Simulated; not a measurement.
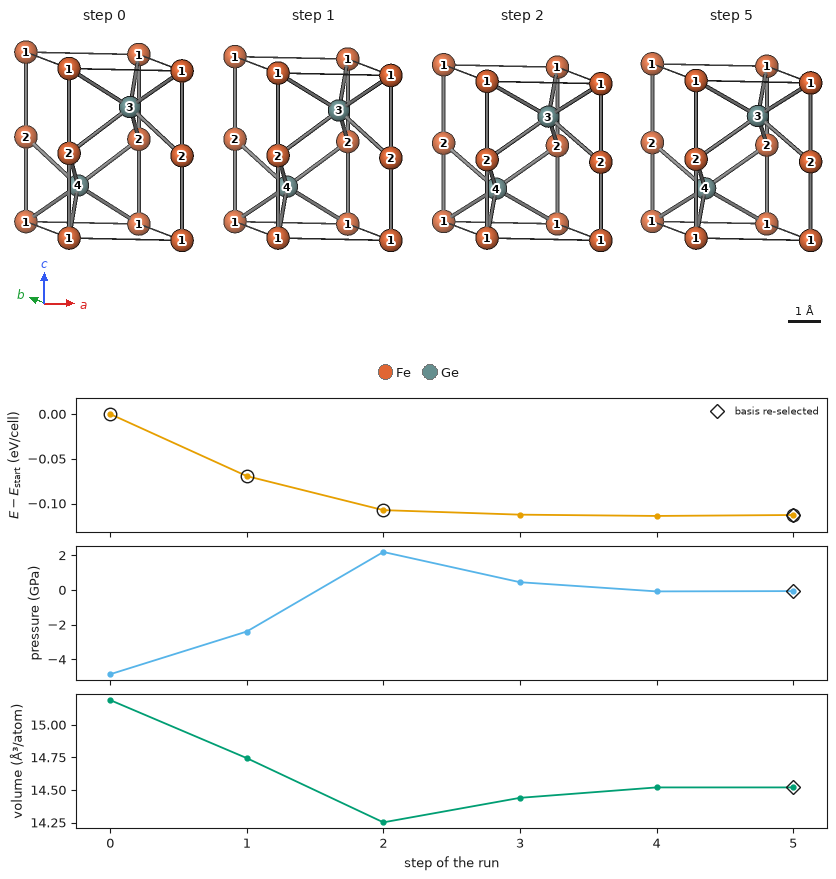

Frames of a relaxation of solid FeGe (a generated structure, set up in P6_3/mmc), marked on the history of the run. The picture is a ball-and-stick view of the cell of the calculation, seen slightly off an axis.

Case: As → Ge, Mn → Fe on all its sites, cell and atoms relaxed.

Method: DFT PBE, scalar-relativistic, plane waves, PAW. Set-up: plane-wave cutoff 420 eV; k-point mesh 12 × 12 × 8; occupations gaussian; smearing width 0.1 eV; collinear spin; cell and atoms relaxed; force threshold 0.01 eV/Å; at most 60 steps.

What happens along the run?

Over 4 accepted moves (5 points after the start) the energy falls by 0.113 eV per cell of the calculation. All forces vanish by symmetry, so only the cell relaxes. The pressure goes from −4.85 to −0.06 GPa. At 1 point the geometry stayed and the basis and grid were re-selected for the new cell (energy shift of 1.1 meV per cell of the calculation at most each time). No atom moves by more than 0.005 Å relative to the cell. Cell: a = b 3.599 → 3.650 Å (+1.4 %), c 5.417 → 5.035 Å (−7.1 %). Volume −4.4 %. Among the contacts that change: Fe1–Fe2 2.708 → 2.517 Å, Fe1–Ge3 2.480 → 2.454 Å. Bond angles that change, for instance: Fe1–Ge4–Fe2 66.2° → 61.7°, Fe1–Ge4–Fe1 93.0° → 96.1°. The space group stays P6_3/mmc (No. 194). Energy changes below include the shifts from bases selected anew. From step 0 to 1: volume −2.9 %, energy −69.3 meV per cell of the calculation. From step 1 to 2: volume −3.3 %, energy −38.0 meV per cell of the calculation. From step 2 to 5: volume +1.9 %, energy −5.4 meV per cell of the calculation.

| step | E − E(0), meV/atom | pressure, GPa | volume, Å³/atom | note |
| --- | --- | --- | --- | --- |
| 0 | 0.00 | -4.85 | 15.190 |  |
| 1 | -17.34 | -2.39 | 14.745 |  |
| 2 | -26.85 | 2.19 | 14.252 |  |
| 3 | -28.11 | 0.45 | 14.440 |  |
| 4 | -28.47 | -0.08 | 14.520 |  |
| 5 | -28.21 | -0.06 | 14.520 | same geometry, new basis |

The PBE cell relaxation behind this (4 atoms in its input) took 3 min of wall time on one thread of Arm Neoverse V2, with a peak memory of 0.6 GiB. Command: `dft run input.yaml --threads 1 --pin off --max-ram 2560MiB --backend cpu --events-out ev --progress --plain --runs-dir out`. The host was shared, so the time is rough. The program was a development build.
